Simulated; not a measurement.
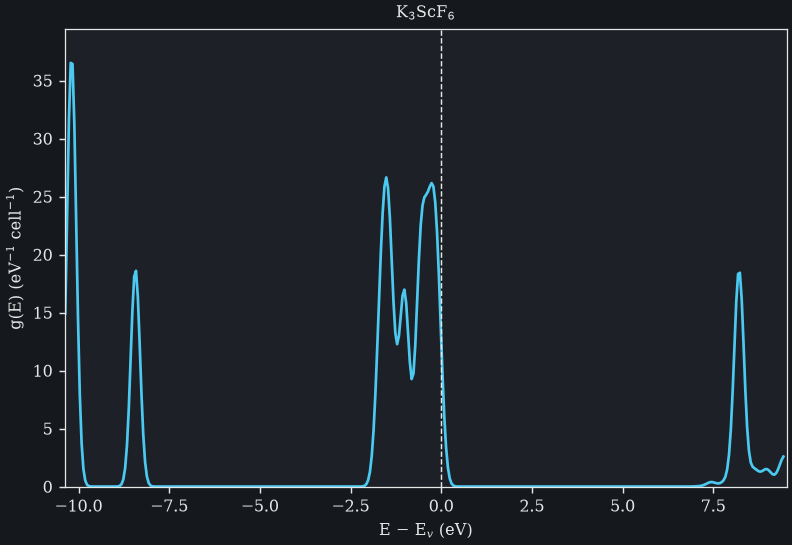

Density of states of K3ScF6, space group Fm-3m, 10 atoms in the cell. DFT, r2SCAN+rVV10, plane waves, PAW, no spin polarisation, 6×6×6 k mesh, 500 eV cutoff, Fermi-Dirac smearing of 0.03 eV. Energies are counted from the top of the valence band. The curve is built from the levels of the k mesh with Gaussians 0.3 eV wide, which also blur the band edges.

There is a gap; over the k points computed it is 7.15 eV (direct among those points). The upper group of valence states starts about 1.8 eV under the valence-band top, with a gap beneath it; it holds about 36 electrons a cell.

Timing: the r2SCAN+rVV10 single point behind this (10 atoms in its input) took 8.9 s on 4 threads of Arm Neoverse V2, with a peak memory of 1.3 GiB. The host was shared, and the program was a development build.
